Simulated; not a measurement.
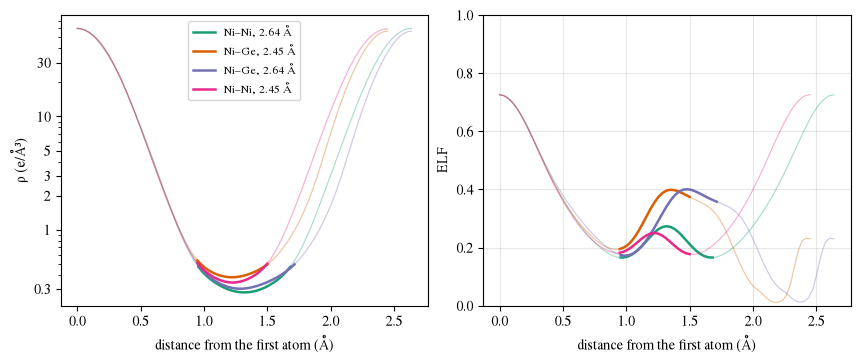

Figure 1: Ni3Ge. Valence pseudo-density and electron localisation function along straight lines between neighbouring atoms. Thin, pale parts lie inside the atomic spheres.

Space group P4/mmm; a cell that goes back to a database of computed crystals (as listed there, or changed since), not necessarily the ambient phase; computed without spin polarisation.

The calculation used an electronic-structure code, DFT r2SCAN, scalar-relativistic, plane waves, PAW.

In a PAW calculation such maps are meaningful between the atoms, not at the nuclei.

### Compare the contacts.

Ni–Ni (2.64 Å): the density is about 0.28 e/Å³ at the midpoint; the ELF is about 0.25 at the midpoint; no localised pair shows between them.
Ni–Ge (2.45 Å): ρ is about 0.38 e/Å³ halfway; the ELF is about 0.35 at the midpoint.
Ni–Ge (2.64 Å): ρ at the midpoint is about 0.3 e/Å³; the ELF is about 0.35 at the midpoint.
Ni–Ni (2.45 Å): the density is about 0.34 e/Å³ at the midpoint; the ELF is about 0.25 at the midpoint; no localised pair shows between them.

Cost: the r2SCAN single point behind this (4 atoms in its input) took 3.5 min of wall time on one thread of Intel Xeon at 2.5 GHz (Skylake/Cascade Lake), with a peak memory of 0.95 GiB. The host was shared with other jobs. The program was a development build.
